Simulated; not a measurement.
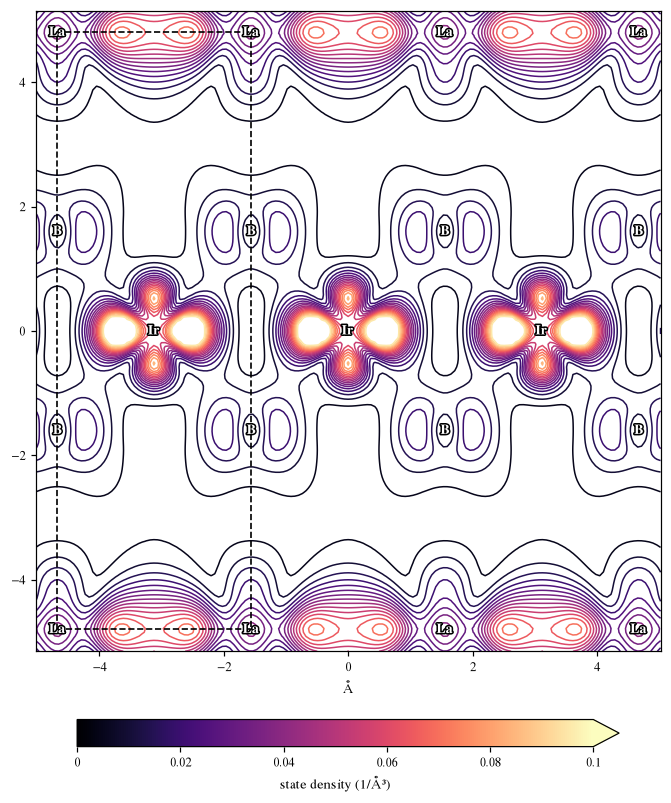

Figure. LaB2Ir3. Density of the Kohn–Sham states from 0.0 to +1.2 eV about the Fermi level (the empty states just over the Fermi level), scaled to one electron a cell: a map on the (110) plane of the conventional cell.

Space group P6/mmm; the calculation finds a residual pressure of about 4 GPa at this fixed cell. Spin-orbit coupling, left out here, splits and shifts the levels of such heavy elements, by tenths of an eV up to several eV.

The calculation used DFT PBE, scalar-relativistic, plane waves, PAW.

In a PAW calculation such maps are meaningful between the atoms, not at the nuclei.

**What is the character of these states?**

Löwdin projections on the PAW files' atomic orbitals give Ir 5d (50 %), La 5d (25 %) and B 2p (15 %). In space (atomic cells sized by Bader volumes) the density divides as Ir about 65 %, La about 25 % and B about 10 %.

Time and hardware: of two timed runs behind this (inputs of 6 atoms), the shorter took 12 s of wall time and the longer 33 s, on 2 threads of Arm Neoverse V1. The hosts were shared, so the times are rough. The program was a development build.
